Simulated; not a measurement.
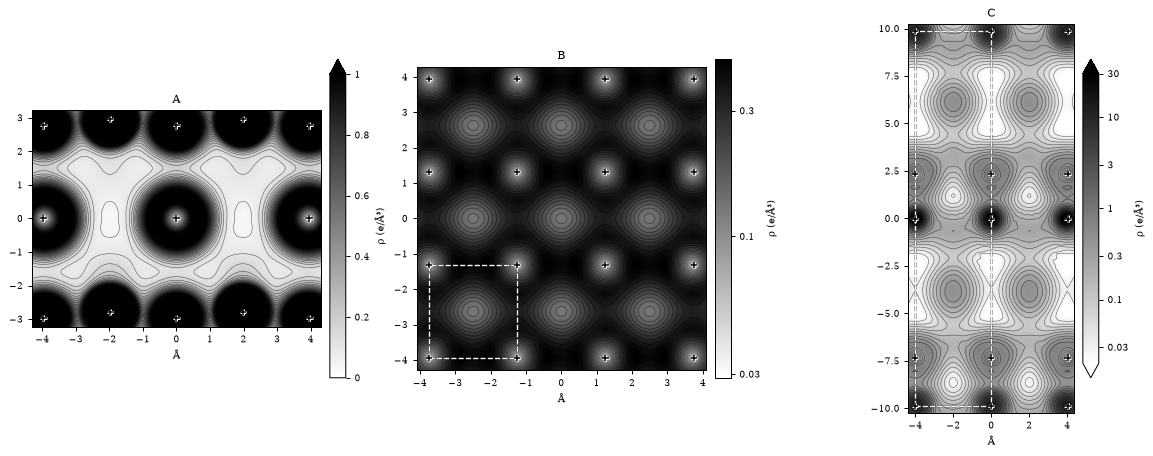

The valence electron density of 3 systems, each on a plane through atoms (crosses mark nuclei in the plane).

These are results of an electronic-structure code, DFT r2SCAN, scalar-relativistic, plane waves, PAW, not measurements.

System 1: InGaP₂, the (100) plane of the conventional cell. Space group R3m; a cell that goes back to a database of computed crystals (as listed there, or changed since), not necessarily the ambient phase.

```yaml
crystal:
  lattice:
    - [4.01379, 0.00000, 0.00000]
    - [-2.00689, 3.47604, 0.00000]
    - [0.00000, 0.00000, 19.76469]
  atoms:
    - { symbol: In, position: [0.33333, 0.66667, 0.16727] }
    - { symbol: In, position: [0.00000, 0.00000, 0.50061] }
    - { symbol: In, position: [0.66667, 0.33333, 0.83394] }
    - { symbol: Ga, position: [0.00000, 0.00000, 0.00024] }
    - { symbol: Ga, position: [0.66667, 0.33333, 0.33357] }
    - { symbol: Ga, position: [0.33333, 0.66667, 0.66691] }
    - { symbol: P, position: [0.00000, 0.00000, 0.11930] }
    - { symbol: P, position: [0.66667, 0.33333, 0.45264] }
    - { symbol: P, position: [0.33333, 0.66667, 0.78597] }
    - { symbol: P, position: [0.33333, 0.66667, 0.29652] }
    - { symbol: P, position: [0.00000, 0.00000, 0.62985] }
    - { symbol: P, position: [0.66667, 0.33333, 0.96319] }
```

System 2: Si, the (010) plane of the conventional cell. Space group Cmcm; a cell that goes back to a database of computed crystals (as listed there, or changed since), not necessarily the ambient phase.

```
CELL_PARAMETERS angstrom
0.00000 0.00000 2.49380
15.77401 9.10713 0.00000
-1.31450 2.27678 0.00000
ATOMIC_POSITIONS crystal
Si 0.50000 0.18750 0.75000
Si 0.00000 0.68750 0.75000
Si 0.50000 0.81250 0.25000
Si 0.00000 0.31250 0.25000
Si 0.50000 0.93750 0.75000
Si 0.00000 0.43750 0.75000
Si 0.50000 0.06250 0.25000
Si 0.00000 0.56250 0.25000
```

System 3: BaTiO₃, the (010) plane of the conventional cell. Space group Amm2; computed without spin polarisation.

Which map belongs to which system?

Panel A is system 3, BaTiO₃: the plane holds Ba, Ti and O. Ba–O (2.77 Å): ρ is about 0.21 e/Å³ halfway. Panel B is system 2, Si: the plane holds Si. Si–Si (2.49 Å): ρ at the midpoint is about 0.43 e/Å³. Panel C is system 1, InGaP₂: the plane holds In, Ga and P. Ga–P (2.35 Å): ρ is about 0.56 e/Å³ halfway.

Wall-clock times: r2SCAN single point (2 runs, 4 atoms), 31 to 50 s each on 1 to 2 threads; r2SCAN cell relaxation (5 atoms), 7.1 min on one thread. They ran on various AMD EPYC and Intel Xeon processors. Launch command of the longest: `dft run input.yaml --threads 1 --pin off --max-ram 2560MiB --backend cpu --events-out ev --progress --plain --runs-dir out`. Each time covers all that its run computed. The hosts were shared, so the times are rough. The program was a development build.
